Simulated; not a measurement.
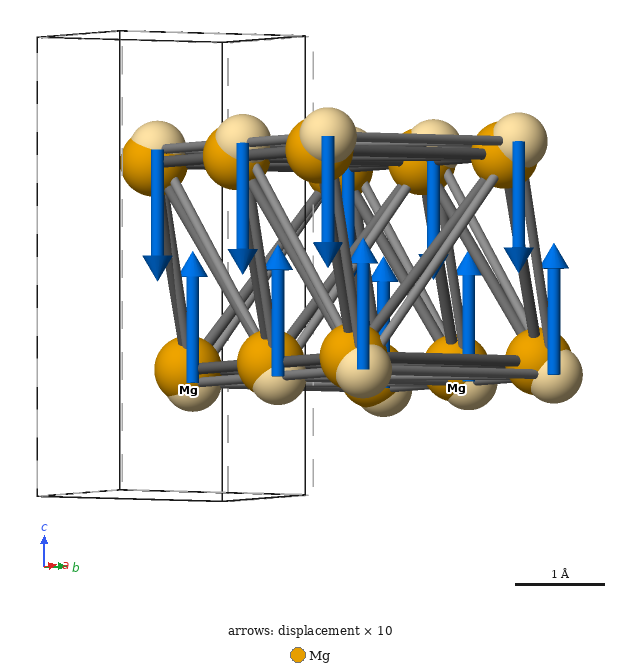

A symmetric starting cell of Mg, drawn pale, and a changed version of it, drawn solid. The blue arrows show how the atoms are displaced (without the part that the change of the cell carries along), magnified 10 times. Besides, the cell is strained by +0.1 % along c and −2.9 % across it (volume −5.7 %). Style: ball-and-stick. Shown: the cell of the calculation, repeated 3 × 2 × 1 with one cell outlined, from a free direction.

These are results of DFT PBE, scalar-relativistic, plane waves, PAW, not measurements. Set-up: plane-wave cutoff 420 eV; k-point mesh 15 × 15 × 8; occupations gaussian; smearing width 0.1 eV; no spin polarisation.

**Describe the displacements and the computed response.**

Atoms are displaced by 0.15 Å relative to the cell. No relaxation follows. The starting cell wasn't computed here and needn't be at equilibrium, so the pressure needn't be due to the change alone. Among the bonded contacts that change: Mg–Mg 3.197 → 2.925 to 3.419 Å, Mg–Mg 3.209 → 3.115 Å. The space group (tolerance 0.01 Å) goes from P6_3/mmc (No. 194) to P-3m1 (No. 164). The pressure is 3.2 GPa (not all of it need come from the change, since the unchanged cell can be under pressure at this level too). The principal stresses (compression positive) are 2.6 GPa along c and 3.5 GPa across it. The largest forces, 0.91 eV/Å, act on 2 Mg atoms of the calculation's cell. The forces point straight back along the displacements (cosine −1.00).

Timing: the PBE single point behind this (2 atoms in its input) took 13 s (wall time) on one thread (processor not recorded). The command was `dft run input.yaml --threads 1 --pin off --max-ram 1331MiB --backend cpu --events-out ev --progress --plain --runs-dir out`. The program was a development build.
